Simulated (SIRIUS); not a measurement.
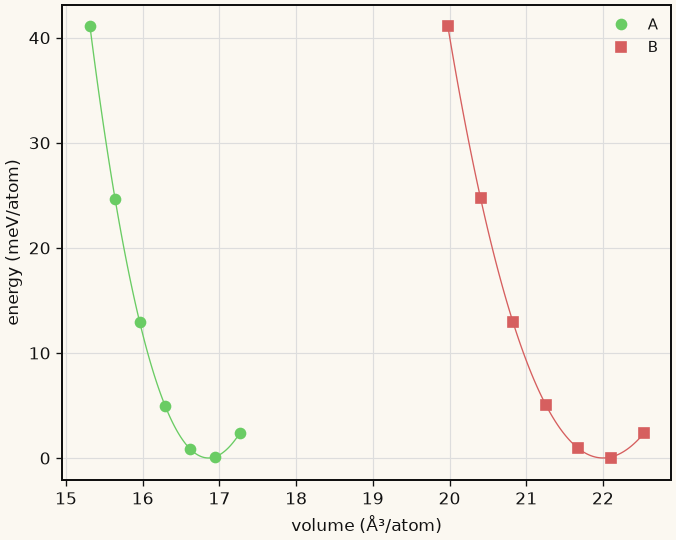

The figure compares two calculations of the energy against volume, each curve from its own zero. The first is for BeTe, space group F-43m (No. 216).

The cell holds 2 atoms.

How it was computed, with SIRIUS 7.12.0: all-electron LAPW DFT, no spin polarisation; energies at scaled volumes of the given cell, shape and fractions fixed, counted from the fit's minimum, third-order Birch-Murnaghan fit. Level: PBEsol.

- k mesh: 8×8×8
- occupations: Fermi–Dirac
- smearing width: 0.05 eV
- potentials: all electron FP LAPW
- program settings: basis apw+lo standard, gk cutoff 3.49 1/bohr, pw cutoff 20 1/bohr

In the second, Te is replaced by Se on all its sites, which gives BeSe in the same structure. The second calculation uses k mesh 9×9×9.

Which of A and B is the second calculation, and what did the change do?

A. The equilibrium volume falls from 22.00 to 16.86 Å³/atom (−23 %) and the bulk modulus rises from 60.5 to 79.6 GPa (+32 %).

V0 and the bulk modulus come from third-order Birch–Murnaghan fits.

Of two timed runs behind this (PBEsol equation of state; inputs of 2 atoms), the shorter took 3.2 min of wall time and the longer 3.9 min, on one thread of Arm Neoverse V2 or Intel Xeon 6975P-C (Granite Rapids). The hosts were shared with other jobs.
